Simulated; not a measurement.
# VN (Fm-3m): the volume at zero pressure

Aim: the volume at which the pressure of VN (Fm-3m) vanishes.

Program: an electronic-structure code. Level of theory: DFT r²SCAN, scalar-relativistic, plane waves, PAW. These are calculated values, not measurements.

## Step 1: The structure to begin with

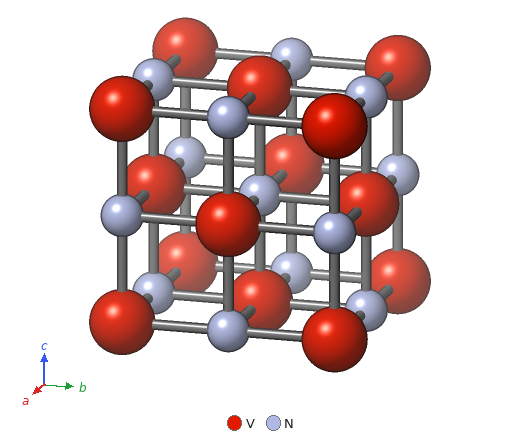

The starting structure, seen slightly off an axis (vanadium red, nitrogen light blue). Atoms on the faces are drawn again on the opposite ones. The cell drawn here is the conventional one.

Structure file:

```
V N
1.0
     0.00000    2.06400    2.06400
     2.06400    0.00000    2.06400
     2.06400    2.06400    0.00000
V N
1 1
Cartesian
  0.0000 0.0000 0.0000
  2.0640 2.0640 2.0640
```

The moments start at V 2.00 μB.

## Step 2: First run, at the start cell

input.yaml reads:

```yaml
crystal:
  lattice:
    - [0.0, 2.064, 2.064]
    - [2.064, 0.0, 2.064]
    - [2.064, 2.064, 0.0]
  atoms:
    - { symbol: V, position: [0.0, 0.0, 0.0], spin: 2.0 }
    - { symbol: "N", position: [0.5, 0.5, 0.5] }
basis:
  ecutwfc: 420
  ecutrho_ratio: 4
kpoints:
  mp_grid: { grid: [8, 8, 8] }
hamiltonian:
  xc: pbe
scf:
  occupations: { method: gaussian, width: 0.05 }
output:
  forces: true
  stress: true
  eigenvalues: true
  populations: true
magnetization:
  spin_polarized: true
```

Launch:

```bash
$ dft run input.yaml --threads 2 --pin off --max-ram 5120MiB --backend cpu --events-out ev --progress --plain --runs-dir out
```

The log of the run, cut to the lines that bear on the results:

```text
Warning: RAYON_NUM_THREADS=2 ignored (pool sized by the plan → 2); use --threads N
[...]
Pseudopotentials: kind: paw
Pseudopotential: V, paw, valence charge 13, recommended cutoff 420 eV (normal), V.paw
Pseudopotential: N, paw, valence charge 5, recommended cutoff 420 eV (normal), N.paw
Functional definition: PBE
[...]
Crystal: 2 atoms, lattice volume = 17.586 Å³
Basis set: ecut = 420 eV, 331 PW (Γ), exchange–correlation on 40×40×40 points (8 copies of the dense FFT grid, shifted against one another)
Bands: 14, of which v1, the nominal top of the filled ones, is band 9 counted from 1 (8 counted from 0)
Symmetry: 48 space group operations
Space group: Fm-3m (ITA 225), of the structure as read, at distance tolerance 2.6e-5 Å
Magnetic group: BNS 225.116 (UNI 1618), of the structure as read, at distance tolerance 2.6e-5 Å
k-points: 29 of 512
[...]
Starting moments: Σ|m| = 2 μB on 1 of 2 sites
[...]
SCF iter   1: F=—  HF=-3299.257884 eV  |F-HF|=—  |Δ(HF+E_count)|=         —  Δρ=1.36e-1 (↑1.36e-1 ↓8.17e-2)  dr2=2.08e0  dr2_m=1.61e0  M=0.422 μB ∫|m|=0.459 μB  β_m=0.30  ethr=3.10e-3  ⟨swp⟩=4.2  Hψ=3557  notcnv=0
[...]
SCF iter  11: F=-3298.349498 eV  HF=-3298.349498 eV  |F-HF|=2.01e-10  |Δ(HF+E_count)|=  1.56e-10  Δρ=5.63e-7 (↑5.63e-7 ↓5.55e-7)  dr2=2.25e-10  dr2_m=2.56e-12  M=0.174 μB ∫|m|=0.174 μB  ethr=1.00e-12  ⟨swp⟩=3.6  Hψ=2892  notcnv=0
[...]
SCF converged after 11 iterations
Magnetization: 0.1739 μB (9.0869 up, 8.9131 down)
Absolute magnetization: 0.1739 μB (∫|ρ↑−ρ↓|, with the PAW one-centre terms)
Spin contamination: 0.0002 ħ² per cell (⟨S²⟩ above its minimum at these occupations)
Per-site moments (μB) at R_I (Å): [(0.13440495338422773, 0.8513999999999999), (0.005101308916067713, 0.8513999999999999)]
Free energy (F): -3298.349498 eV
[...]
E sigma→0 (E₀):  -3298.347809 eV
Entropy (-TS):   -0.003378 eV (-1.689 meV/atom)
Fermi energy:    18.390962 eV
[...]
--- Forces (eV/Å), atoms counted from 1 ---
  atom   1  V     -0.00000000     0.00000000     0.00000000
  atom   2  N      0.00000000    -0.00000000     0.00000000
[...]
--- Stress (GPa, compression-positive) ---
       -2.505130      -0.000000       0.000000
       -0.000000      -2.505130      -0.000000
       -0.000000       0.000000      -2.505130
  P = ⅓ Tr σ = -2.5051 GPa (-25.051 kbar)
--- Band table (eV; the first three rows and the last of 58) ---
  k-point 0 ↑: bands = ["-47.1204", "-20.7553", "-20.7553", "-20.7553", "0.4201", "16.1456", "16.1456", "16.1456", "16.7674", "16.7674", "16.7674", "17.8527", "17.8527", "24.2237"]
[...]
--- Löwdin populations: 2 sites ---
  site symbol       q [e]    m [muB]
     0      V     12.1201     0.1693
     1      N      5.8030     0.0040
  spilling = 0.004273 (of n_electrons = 18.000000)
```

Wall time 4.4 s (2 threads of Intel Xeon at 2.50GHz (Skylake/Cascade Lake), shared host); peak memory 0.32 GiB.

This gives: volume 8.793 Å³/atom, pressure -2.51 GPa, a metal on this mesh, moments in the atoms' spheres V 0.13 μB.

## Step 3: A new volume, run 2

Edit input.yaml of step 2 so:

```diff
@@ -2,7 +2,7 @@
   lattice:
-    - [0.0, 2.064, 2.064]
-    - [2.064, 0.0, 2.064]
-    - [2.064, 2.064, 0.0]
+    - [0.0, 2.0524452365, 2.0524452365]
+    - [2.0524452365, 0.0, 2.0524452365]
+    - [2.0524452365, 2.0524452365, 0.0]
   atoms:
-    - { symbol: V, position: [0.0, 0.0, 0.0], spin: 2.0 }
+    - { symbol: V, position: [0.0, 0.0, 0.0], spin: 0.15 }
     - { symbol: "N", position: [0.5, 0.5, 0.5] }
```

Launch:

```bash
$ dft run input.yaml --threads 2 --pin off --max-ram 5120MiB --backend cpu --events-out ev --progress --plain --runs-dir out
```

The log of the run, cut to the lines that bear on the results:

```text
Warning: RAYON_NUM_THREADS=2 ignored (pool sized by the plan → 2); use --threads N
[...]
[... 4 set-up lines as earlier in the session ...]
[...]
Crystal: 2 atoms, lattice volume = 17.292 Å³
Basis set: ecut = 420 eV, 331 PW (Γ), exchange–correlation on 40×40×40 points (8 copies of the dense FFT grid, shifted against one another)
Bands: 14, of which v1, the nominal top of the filled ones, is band 9 counted from 1 (8 counted from 0)
[... 2 set-up lines as earlier in the session ...]
Magnetic group: BNS 225.116 (UNI 1618), of the structure as read, at distance tolerance 2.6e-5 Å
k-points: 29 of 512
[...]
Starting moments: Σ|m| = 0.15 μB on 1 of 2 sites
[...]
Per-site moments (μB) at R_I (Å): [(0.12908581494094792, 0.8466336600562501), (0.005905309045246866, 0.8466336600562501)]
Free energy (F): -3298.349317 eV
[...]
E sigma→0 (E₀):  -3298.347650 eV
Entropy (-TS):   -0.003335 eV (-1.667 meV/atom)
Fermi energy:    18.763407 eV
[...]
--- Forces (eV/Å), atoms counted from 1 ---
  atom   1  V     -0.00000000    -0.00000000     0.00000000
  atom   2  N      0.00000000    -0.00000000    -0.00000000
[...]
--- Stress (GPa, compression-positive) ---
        2.799888       0.000000       0.000000
        0.000000       2.799888       0.000000
        0.000000       0.000000       2.799888
  P = ⅓ Tr σ = 2.7999 GPa (27.999 kbar)
--- Band table (eV; the first three rows and the last of 58) ---
  k-point 0 ↑: bands = ["-46.7514", "-20.3772", "-20.3772", "-20.3772", "0.6533", "16.4746", "16.4746", "16.4746", "17.0976", "17.0976", "17.0976", "18.2105", "18.2105", "24.7826"]
[...]
--- Löwdin populations: 2 sites ---
  site symbol       q [e]    m [muB]
     0      V     12.1277     0.1631
     1      N      5.7956     0.0050
  spilling = 0.004265 (of n_electrons = 18.000000)
```

Run time: 4.6 s. Hardware: 2 threads of Intel Xeon at 2.50GHz (Skylake/Cascade Lake), shared host; peak memory 0.32 GiB.

Read off: volume 8.646 Å³/atom, pressure 2.80 GPa, metallic, moments in the atoms' spheres V 0.13 μB.

## Step 4: Volume adjusted, run 3

input.yaml reads:

```yaml
crystal:
  lattice:
    - [0.0, 2.0584262692, 2.0584262692]
    - [2.0584262692, 0.0, 2.0584262692]
    - [2.0584262692, 2.0584262692, 0.0]
  atoms:
    - { symbol: V, position: [0.0, 0.0, 0.0], spin: 0.14 }
    - { symbol: "N", position: [0.5, 0.5, 0.5] }
basis:
  ecutwfc: 420
  ecutrho_ratio: 4
kpoints:
  mp_grid: { grid: [8, 8, 8] }
hamiltonian:
  xc: pbe
scf:
  occupations: { method: gaussian, width: 0.05 }
output:
  forces: true
  stress: true
  eigenvalues: true
  populations: true
magnetization:
  spin_polarized: true
```

Launch:

```bash
$ dft run input.yaml --threads 2 --pin off --max-ram 5120MiB --backend cpu --events-out ev --progress --plain --runs-dir out
```

The log of the run, cut to the lines that bear on the results:

```text
Warning: RAYON_NUM_THREADS=2 ignored (pool sized by the plan → 2); use --threads N
[...]
[... 4 set-up lines as earlier in the session ...]
[...]
Crystal: 2 atoms, lattice volume = 17.444 Å³
Basis set: ecut = 420 eV, 331 PW (Γ), exchange–correlation on 40×40×40 points (8 copies of the dense FFT grid, shifted against one another)
Bands: 14, of which v1, the nominal top of the filled ones, is band 9 counted from 1 (8 counted from 0)
[... 2 set-up lines as earlier in the session ...]
Magnetic group: BNS 225.116 (UNI 1618), of the structure as read, at distance tolerance 2.6e-5 Å
k-points: 29 of 512
[...]
Starting moments: Σ|m| = 0.14 μB on 1 of 2 sites
[...]
Per-site moments (μB) at R_I (Å): [(0.13167081615063597, 0.849100836045), (0.005502183626323502, 0.849100836045)]
Free energy (F): -3298.350627 eV
[...]
E sigma→0 (E₀):  -3298.348948 eV
Entropy (-TS):   -0.003358 eV (-1.679 meV/atom)
Fermi energy:    18.569787 eV
[...]
--- Forces (eV/Å), atoms counted from 1 ---
  atom   1  V     -0.00000000     0.00000000     0.00000000
  atom   2  N      0.00000000    -0.00000000     0.00000000
[...]
--- Stress (GPa, compression-positive) ---
        0.006050       0.000000       0.000000
        0.000000       0.006050       0.000000
        0.000000      -0.000000       0.006050
  P = ⅓ Tr σ = 0.0061 GPa (0.061 kbar)
--- Band table (eV; the first three rows and the last of 58) ---
  k-point 0 ↑: bands = ["-46.9431", "-20.5737", "-20.5737", "-20.5737", "0.5319", "16.3034", "16.3034", "16.3034", "16.9261", "16.9261", "16.9261", "18.0245", "18.0245", "24.4918"]
[...]
--- Löwdin populations: 2 sites ---
  site symbol       q [e]    m [muB]
     0      V     12.1237     0.1661
     1      N      5.7995     0.0045
  spilling = 0.004269 (of n_electrons = 18.000000)
```

It took 4.5 s on 2 threads of Intel Xeon at 2.50GHz (Skylake/Cascade Lake), shared host; peak memory 0.32 GiB.

Read off: volume 8.722 Å³/atom, pressure 0.01 GPa, a metal on this mesh, moments in the atoms' spheres V 0.13 μB.

## Step 5: Another level, run 4

Edit input.yaml of step 4 so:

```diff
@@ -6,11 +6,11 @@
   atoms:
-    - { symbol: V, position: [0.0, 0.0, 0.0], spin: 0.14 }
+    - { symbol: V, position: [0.0, 0.0, 0.0], spin: 2.0 }
     - { symbol: "N", position: [0.5, 0.5, 0.5] }
 basis:
-  ecutwfc: 420
+  ecutwfc: 500
   ecutrho_ratio: 4
 kpoints:
-  mp_grid: { grid: [8, 8, 8] }
+  mp_grid: { grid: [14, 14, 14] }
 hamiltonian:
-  xc: pbe
+  xc: r2scan
 scf:
```

Launch:

```bash
$ dft run input.yaml --threads 2 --pin off --max-ram 5120MiB --backend cpu --events-out ev --progress --plain --runs-dir out
```

The log of the run, cut to the lines that bear on the results:

```text
Warning: RAYON_NUM_THREADS=2 ignored (pool sized by the plan → 2); use --threads N
[...]
[... 1 set-up line as earlier in the session ...]
Pseudopotential: V, paw, valence charge 13, recommended cutoff 500 eV (meta_gga), V.paw
Pseudopotential: N, paw, valence charge 5, recommended cutoff 500 eV (meta_gga), N.paw
Functional definition: r2SCAN
[...]
Crystal: 2 atoms, lattice volume = 17.444 Å³
Basis set: ecut = 500 eV, 459 PW (Γ), exchange–correlation on 96×96×96 points (64 copies of the dense FFT grid, shifted against one another)
Bands: 14, of which v1, the nominal top of the filled ones, is band 9 counted from 1 (8 counted from 0)
[... 2 set-up lines as earlier in the session ...]
Magnetic group: BNS 225.116 (UNI 1618), of the structure as read, at distance tolerance 2.6e-5 Å
k-points: 104 of 2744
[...]
Starting moments: Σ|m| = 2 μB on 1 of 2 sites
[...]
Per-site moments (μB) at R_I (Å): [(0.5340604777795827, 0.849100836045), (-0.005278887099987531, 0.849100836045)]
Free energy (F): -3304.182749 eV
[...]
E sigma→0 (E₀):  -3304.181741 eV
Entropy (-TS):   -0.002015 eV (-1.008 meV/atom)
Fermi energy:    18.590097 eV
[...]
--- Forces (eV/Å), atoms counted from 1 ---
  atom   1  V     -0.00000000     0.00000000     0.00000000
  atom   2  N      0.00000000     0.00000000    -0.00000000
[...]
--- Stress (GPa, compression-positive) ---
       -1.702138      -0.000000       0.000000
       -0.000000      -1.702138      -0.000000
        0.000000      -0.000000      -1.702138
  P = ⅓ Tr σ = -1.7021 GPa (-17.021 kbar)
--- Band table (eV; the first three rows and the last of 208) ---
  k-point 0 ↑: bands = ["-49.8717", "-22.3687", "-22.3687", "-22.3687", "-0.5032", "16.1457", "16.1457", "16.1457", "16.6066", "16.6066", "16.6066", "18.0555", "18.0555", "25.0632"]
[...]
--- Löwdin populations: 2 sites ---
  site symbol       q [e]    m [muB]
     0      V     12.0636     0.6672
     1      N      5.8612    -0.0178
  spilling = 0.004176 (of n_electrons = 18.000000)
```

Wall time 26 s (2 threads of Intel Xeon at 2.50GHz (Skylake/Cascade Lake), shared host); peak memory 0.44 GiB.

In short: volume 8.722 Å³/atom, pressure -1.70 GPa, a metal on this mesh, moments in the atoms' spheres V 0.53 μB.

## Step 6: Next volume, run 5

input.yaml reads:

```yaml
crystal:
  lattice:
    - [0.0, 2.0506105722, 2.0506105722]
    - [2.0506105722, 0.0, 2.0506105722]
    - [2.0506105722, 2.0506105722, 0.0]
  atoms:
    - { symbol: V, position: [0.0, 0.0, 0.0], spin: 0.59 }
    - { symbol: "N", position: [0.5, 0.5, 0.5] }
basis:
  ecutwfc: 500
  ecutrho_ratio: 4
kpoints:
  mp_grid: { grid: [14, 14, 14] }
hamiltonian:
  xc: r2scan
scf:
  occupations: { method: gaussian, width: 0.05 }
output:
  forces: true
  stress: true
  eigenvalues: true
  populations: true
magnetization:
  spin_polarized: true
```

Launch:

```bash
$ dft run input.yaml --threads 2 --pin off --max-ram 5120MiB --backend cpu --events-out ev --progress --plain --runs-dir out
```

The log of the run, cut to the lines that bear on the results:

```text
Warning: RAYON_NUM_THREADS=2 ignored (pool sized by the plan → 2); use --threads N
[...]
[... 4 set-up lines as earlier in the session ...]
[...]
Crystal: 2 atoms, lattice volume = 17.246 Å³
Basis set: ecut = 500 eV, 411 PW (Γ), exchange–correlation on 96×96×96 points (64 copies of the dense FFT grid, shifted against one another)
Bands: 14, of which v1, the nominal top of the filled ones, is band 9 counted from 1 (8 counted from 0)
[... 2 set-up lines as earlier in the session ...]
Magnetic group: BNS 225.116 (UNI 1618), of the structure as read, at distance tolerance 2.6e-5 Å
k-points: 104 of 2744
[...]
Starting moments: Σ|m| = 0.59 μB on 1 of 2 sites
[...]
Per-site moments (μB) at R_I (Å): [(0.30352399826061066, 0.8458768610325), (-0.006029090959673587, 0.8458768610325)]
Free energy (F): -3304.183761 eV
[...]
E sigma→0 (E₀):  -3304.182936 eV
Entropy (-TS):   -0.001650 eV (-0.825 meV/atom)
Fermi energy:    18.827652 eV
[...]
--- Forces (eV/Å), atoms counted from 1 ---
  atom   1  V     -0.00000000     0.00000000     0.00000000
  atom   2  N      0.00000000    -0.00000000    -0.00000000
[...]
--- Stress (GPa, compression-positive) ---
        0.364596       0.000000       0.000000
        0.000000       0.364596       0.000000
        0.000000      -0.000000       0.364596
  P = ⅓ Tr σ = 0.3646 GPa (3.646 kbar)
--- Band table (eV; the first three rows and the last of 208) ---
  k-point 0 ↑: bands = ["-49.4924", "-21.9782", "-21.9782", "-21.9782", "-0.3428", "16.3675", "16.3675", "16.3675", "16.9972", "16.9972", "16.9972", "18.3578", "18.3578", "25.4964"]
[...]
--- Löwdin populations: 2 sites ---
  site symbol       q [e]    m [muB]
     0      V     12.0727     0.3792
     1      N      5.8522    -0.0139
  spilling = 0.004173 (of n_electrons = 18.000000)
```

Wall time 26 s (2 threads of Intel Xeon at 2.50GHz (Skylake/Cascade Lake), shared host); peak memory 0.43 GiB.

Result: volume 8.623 Å³/atom, pressure 0.36 GPa, no gap, moments in the atoms' spheres V 0.30 μB.

## Step 7: Volume adjusted, run 6

input.yaml reads:

```yaml
crystal:
  lattice:
    - [0.0, 2.0519583931, 2.0519583931]
    - [2.0519583931, 0.0, 2.0519583931]
    - [2.0519583931, 2.0519583931, 0.0]
  atoms:
    - { symbol: V, position: [0.0, 0.0, 0.0], spin: 0.33 }
    - { symbol: "N", position: [0.5, 0.5, 0.5] }
basis:
  ecutwfc: 500
  ecutrho_ratio: 4
kpoints:
  mp_grid: { grid: [14, 14, 14] }
hamiltonian:
  xc: r2scan
scf:
  occupations: { method: gaussian, width: 0.05 }
output:
  forces: true
  stress: true
  eigenvalues: true
  populations: true
magnetization:
  spin_polarized: true
```

Launch:

```bash
$ dft run input.yaml --threads 2 --pin off --max-ram 5120MiB --backend cpu --events-out ev --progress --plain --runs-dir out
```

The log of the run, cut to the lines that bear on the results:

```text
Warning: RAYON_NUM_THREADS=2 ignored (pool sized by the plan → 2); use --threads N
[...]
[... 4 set-up lines as earlier in the session ...]
[...]
Crystal: 2 atoms, lattice volume = 17.280 Å³
Basis set: ecut = 500 eV, 411 PW (Γ), exchange–correlation on 96×96×96 points (64 copies of the dense FFT grid, shifted against one another)
Bands: 14, of which v1, the nominal top of the filled ones, is band 9 counted from 1 (8 counted from 0)
[... 2 set-up lines as earlier in the session ...]
Magnetic group: BNS 225.116 (UNI 1618), of the structure as read, at distance tolerance 2.6e-5 Å
k-points: 104 of 2744
[...]
Starting moments: Σ|m| = 0.33 μB on 1 of 2 sites
[...]
Per-site moments (μB) at R_I (Å): [(0.31084136855173705, 0.84643283715375), (-0.006390974381614107, 0.84643283715375)]
Free energy (F): -3304.183770 eV
[...]
E sigma→0 (E₀):  -3304.182940 eV
Entropy (-TS):   -0.001660 eV (-0.830 meV/atom)
Fermi energy:    18.784130 eV
[...]
--- Forces (eV/Å), atoms counted from 1 ---
  atom   1  V     -0.00000000     0.00000000    -0.00000000
  atom   2  N      0.00000000     0.00000000     0.00000000
[...]
--- Stress (GPa, compression-positive) ---
       -0.258054      -0.000000       0.000000
        0.000000      -0.258054       0.000000
        0.000000       0.000000      -0.258054
  P = ⅓ Tr σ = -0.2581 GPa (-2.581 kbar)
--- Band table (eV; the first three rows and the last of 208) ---
  k-point 0 ↑: bands = ["-49.5405", "-22.0276", "-22.0276", "-22.0276", "-0.3698", "16.3293", "16.3293", "16.3293", "16.9529", "16.9529", "16.9529", "18.3133", "18.3133", "25.4284"]
[...]
--- Löwdin populations: 2 sites ---
  site symbol       q [e]    m [muB]
     0      V     12.0716     0.3882
     1      N      5.8532    -0.0144
  spilling = 0.004174 (of n_electrons = 18.000000)
```

It took 25 s on 2 threads of Intel Xeon at 2.50GHz (Skylake/Cascade Lake), shared host; peak memory 0.43 GiB.

In short: volume 8.640 Å³/atom, pressure -0.26 GPa, no gap, moments in the atoms' spheres V 0.31 μB.

## Step 8: A new volume, run 7

input.yaml reads:

```yaml
crystal:
  lattice:
    - [0.0, 2.0513982373, 2.0513982373]
    - [2.0513982373, 0.0, 2.0513982373]
    - [2.0513982373, 2.0513982373, 0.0]
  atoms:
    - { symbol: V, position: [0.0, 0.0, 0.0], spin: 0.34 }
    - { symbol: "N", position: [0.5, 0.5, 0.5] }
basis:
  ecutwfc: 500
  ecutrho_ratio: 4
kpoints:
  mp_grid: { grid: [14, 14, 14] }
hamiltonian:
  xc: r2scan
scf:
  occupations: { method: gaussian, width: 0.05 }
output:
  forces: true
  stress: true
  eigenvalues: true
  populations: true
magnetization:
  spin_polarized: true
```

Launch:

```bash
$ dft run input.yaml --threads 2 --pin off --max-ram 5120MiB --backend cpu --events-out ev --progress --plain --runs-dir out
```

The log of the run, cut to the lines that bear on the results:

```text
Warning: RAYON_NUM_THREADS=2 ignored (pool sized by the plan → 2); use --threads N
[...]
[... 4 set-up lines as earlier in the session ...]
[...]
Crystal: 2 atoms, lattice volume = 17.266 Å³
Basis set: ecut = 500 eV, 411 PW (Γ), exchange–correlation on 96×96×96 points (64 copies of the dense FFT grid, shifted against one another)
Bands: 14, of which v1, the nominal top of the filled ones, is band 9 counted from 1 (8 counted from 0)
[... 2 set-up lines as earlier in the session ...]
Magnetic group: BNS 225.116 (UNI 1618), of the structure as read, at distance tolerance 2.6e-5 Å
k-points: 104 of 2744
[...]
Starting moments: Σ|m| = 0.34 μB on 1 of 2 sites
[...]
Per-site moments (μB) at R_I (Å): [(0.30764417599708666, 0.84620177288625), (-0.006240906662108037, 0.84620177288625)]
Free energy (F): -3304.183781 eV
[...]
E sigma→0 (E₀):  -3304.182954 eV
Entropy (-TS):   -0.001654 eV (-0.827 meV/atom)
Fermi energy:    18.802172 eV
[...]
--- Forces (eV/Å), atoms counted from 1 ---
  atom   1  V     -0.00000000    -0.00000000     0.00000000
  atom   2  N      0.00000000    -0.00000000    -0.00000000
[...]
--- Stress (GPa, compression-positive) ---
       -0.000976       0.000000       0.000000
       -0.000000      -0.000976       0.000000
        0.000000       0.000000      -0.000976
  P = ⅓ Tr σ = -0.0010 GPa (-0.010 kbar)
--- Band table (eV; the first three rows and the last of 208) ---
  k-point 0 ↑: bands = ["-49.5205", "-22.0070", "-22.0070", "-22.0070", "-0.3586", "16.3452", "16.3452", "16.3452", "16.9714", "16.9714", "16.9714", "18.3318", "18.3318", "25.4567"]
[...]
--- Löwdin populations: 2 sites ---
  site symbol       q [e]    m [muB]
     0      V     12.0721     0.3843
     1      N      5.8528    -0.0142
  spilling = 0.004174 (of n_electrons = 18.000000)
```

Run time: 26 s. Hardware: 2 threads of Intel Xeon at 2.50GHz (Skylake/Cascade Lake), shared host; peak memory 0.43 GiB.

In short: volume 8.633 Å³/atom, pressure 0.00 GPa, metallic, moments in the atoms' spheres V 0.31 μB.

## Step 9: The runs together

| run | functional | volume (Å³/atom) | pressure (GPa) | energy from the first of its functional (meV/atom) | k mesh |
| --- | --- | --- | --- | --- | --- |
| 1 | PBE | 8.793 | -2.51 | 0.0 | 8×8×8 |
| 2 | PBE | 8.646 | 2.80 | 0.1 | 8×8×8 |
| 3 | PBE | 8.722 | 0.01 | -0.6 | 8×8×8 |
| 4 | r2SCAN | 8.722 | -1.70 | 0.0 | 14×14×14 |
| 5 | r2SCAN | 8.623 | 0.36 | -0.6 | 14×14×14 |
| 6 | r2SCAN | 8.640 | -0.26 | -0.6 | 14×14×14 |
| 7 | r2SCAN | 8.633 | 0.00 | -0.6 | 14×14×14 |

The functional changes along the chain: a cheaper one finds the volume first.

## Step 10: Outcome

```
              quantity                                                                      value
                volume                                                              8.633 Å³/atom
              pressure                                                                   0.00 GPa
     conventional cell  a = 4.103 Å, b = 4.103 Å, c = 4.103 Å, α = 90.00°, β = 90.00°, γ = 90.00°
       gap on the mesh                                                               none (metal)
moments in the spheres                                                                  V 0.31 μB
```

**Reading.** The volume went from 8.79 to 8.63 Å³/atom (-1.8 %), where 0.00 GPa is left. Only the order of the starting moments is followed; others weren't tried in this session.
